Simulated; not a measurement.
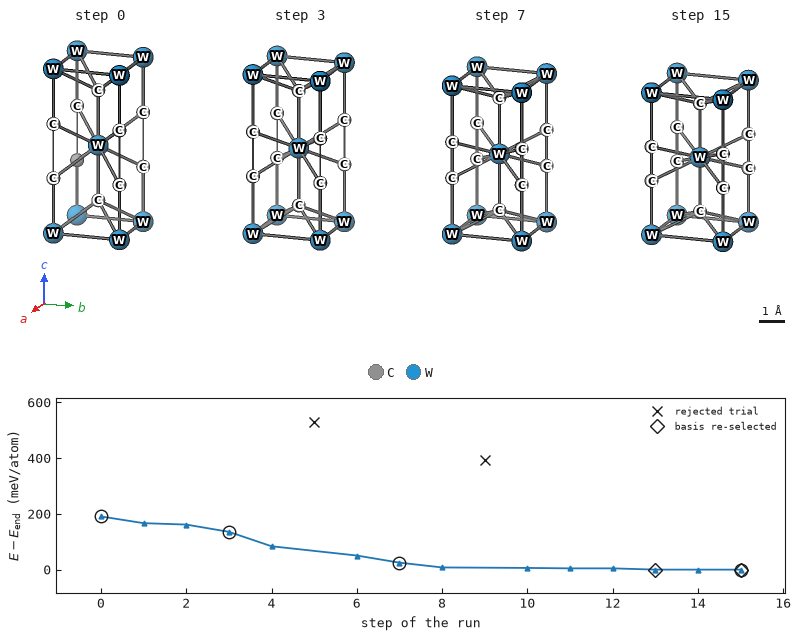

Frames of a relaxation of crystalline WC2 (a generated structure, set up in I4/mmm) (coarse preliminary run), marked on the history of the run. Style: ball-and-stick. Shown: the conventional cell (2 times the calculation's cell), slightly off an axis. Lengths and directions refer to the drawn axes.

Case: Si → C on all its sites, cell and atoms relaxed.

All numbers below come from DFT PBE, scalar-relativistic, plane waves, PAW. Settings: plane-wave cutoff 420 eV; k-point mesh 10 × 10 × 10; occupations gaussian; smearing width 0.1 eV; no spin polarisation; cell and atoms relaxed; force threshold 0.05 eV/Å; at most 60 steps.

### What happens along the run?

After 11 accepted moves (15 points after the start) the energy has fallen by 191 meV per atom. Largest force component: 0.74 eV/Å at the start, 0.00038 eV/Å at the end. The pressure goes from −9.40 to 0.05 GPa. The line search rejected the trial steps at points 5, 9 of the run, counted from 0. At 2 points the geometry stayed and the basis and grid were re-selected for the new cell (energy shift of 4.4 meV per atom at most each time). The largest moves relative to the cell, 0.27 Å, are those of C atoms. W stays in place. The drawn cell changes as follows: a = b 2.829 → 3.057 Å (+8.1 %), c 6.891 → 5.956 Å (−13.6 %); the volume changes by +0.9 %. Some distances before and after: C–C 2.280 → 1.431 Å, W–W 2.829 → 3.057 Å, C–W 2.306 → 2.263 Å. New near contacts form: C–C (2.28 → 1.43 Å). Bond angles that change, for instance: W–C–W 120.6° → 143.4°, W–C–W 119.7° → 108.3°, W–C–W 75.8° → 84.3°. The space group stays I4/mmm (No. 139). Cost: 44 s on 1 thread of Oxide Virtual Turin-like Processor (Zen 5) (shared host), peak memory 0.39 GiB. Energy changes below include the shifts from bases selected anew. From step 0 to 3: C atoms move most (0.17 Å), volume +0.6 %, energy −55.3 meV per atom. From step 3 to 7: C atoms move most (0.11 Å), volume −0.6 %, energy −111 meV per atom. From step 7 to 15: volume +0.9 %, energy −25.0 meV per atom.

```
step  E − E(0), meV/atom  largest force component, eV/Å  pressure, GPa  volume, Å³/atom                      note
   0                0.00                         0.7434          -9.40            9.190                          
   1              -24.17                         0.4013           2.22            8.931                          
   2              -29.20                         0.3474           0.05            9.004                          
   3              -55.27                         0.2826          -3.25            9.244                          
   4             -107.00                         0.0416          -3.39            9.474                          
   5              340.49                        14.6712          30.44            9.535                  rejected
   6             -140.32                         0.0333          -0.57            9.306                          
   7             -165.90                         0.0288           1.61            9.187                          
   8             -183.07                         0.2621          -0.04            9.222                          
   9              202.15                        12.2099           9.72            9.923                  rejected
  10             -184.82                         0.4885           0.04            9.296                          
  11             -186.38                         0.0567           0.65            9.234                          
  12             -186.38                         0.0118          -0.24            9.265                          
  13             -190.81                         0.0053           0.20            9.265  same geometry, new basis
  14             -190.88                         0.0003           0.05            9.274                          
  15             -190.93                         0.0004           0.05            9.274  same geometry, new basis
```
